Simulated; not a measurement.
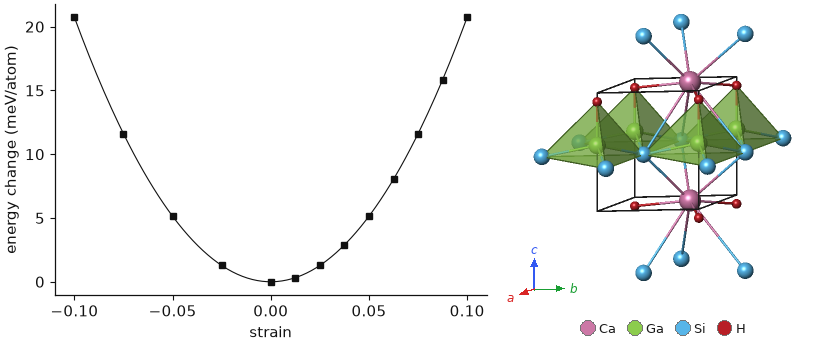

The plot gives the computed energy change against strain for CaGaSiH, space group P3m1 (No. 156). The cell is drawn beside the plot.

Structure:
```xyz
4
Lattice="4.0911 0.0000 0.0000 -2.0456 3.5430 0.0000 0.0000 0.0000 4.7628" Properties=species:S:1:pos:R:3 pbc="T T T"
Ca    0.0000    2.3620    0.0000
Ga    0.0000    0.0000    2.6519
Si    2.0456    1.1810    2.0656
H     0.0000    0.0000    4.4056
```

Computed with an electronic-structure code: homogeneous strain of a crystal along one Voigt pattern with engineering shear, fractional coordinates fixed, by plane-wave density functional theory with PAW datasets, free energies less that of the undisturbed cell, pressure positive in compression; scalar-relativistic. Level: PBEsol, no spin polarisation.

| setting | value |
| --- | --- |
| wave cutoff | 420 eV |
| k mesh | 12×12×8 |
| occupations | Gaussian |
| smearing width | 0.03 eV |
| k shift | (0, 0, 0) (mesh steps) |
| start | as given |
| strain pattern | (0, 0, 0, 0, 1, 0) (xx yy zz yz xz xy with engineering shear) |

The points at strain −0.075, −0.025, 0.05 and 0.1 follow from computed ones by symmetry.

From this curve and the settings, what does the calculation give for the tensile stress summed over the strain pattern, pressure and gap on the k mesh at the same points?

The tensile stress summed over the strain pattern rises from −3.974 GPa at strain −0.1000 to 3.974 GPa at 0.1000, and changes sign near 0.000. The pressure goes from −1.749 GPa at strain −0.1000 to −1.749 GPa at 0.1000, not monotonically, with a low of −2.289 GPa at 0.0000. The gap on the k mesh is zero at strain −0.1000 and 0.1000 and open elsewhere, at most 0.153 eV at 0.0000.

```tsv
strain	tensile stress summed over the strain pattern (GPa)	pressure (GPa)	gap on the k mesh (eV)
-0.1000	-3.974	-1.749	0.000
-0.0750	-2.963	-1.985	0.038
-0.0500	-1.967	-2.154	0.088
-0.0250	-0.981	-2.256	0.128
0.0000	0.000	-2.289	0.153
0.0125	0.490	-2.281	0.143
0.0250	0.981	-2.256	0.128
0.0375	1.473	-2.213	0.110
0.0500	1.967	-2.154	0.088
0.0625	2.464	-2.078	0.064
0.0750	2.963	-1.985	0.038
0.0875	3.466	-1.876	0.010
0.1000	3.974	-1.749	0.000
```

Note: narrow smearing for a metal; reference crystal is not relaxed.

Timing: 9 of the runs behind this (PBEsol single point; inputs of 4 atoms) took 15 to 67 s of wall time each (median 64 s), on one thread of Arm Neoverse V2. Launch command: `dft run input.yaml --threads 1 --pin off --max-ram 2560MiB --backend cpu --events-out ev --progress --plain --runs-dir out`. The hosts were shared, and the program was a development build.
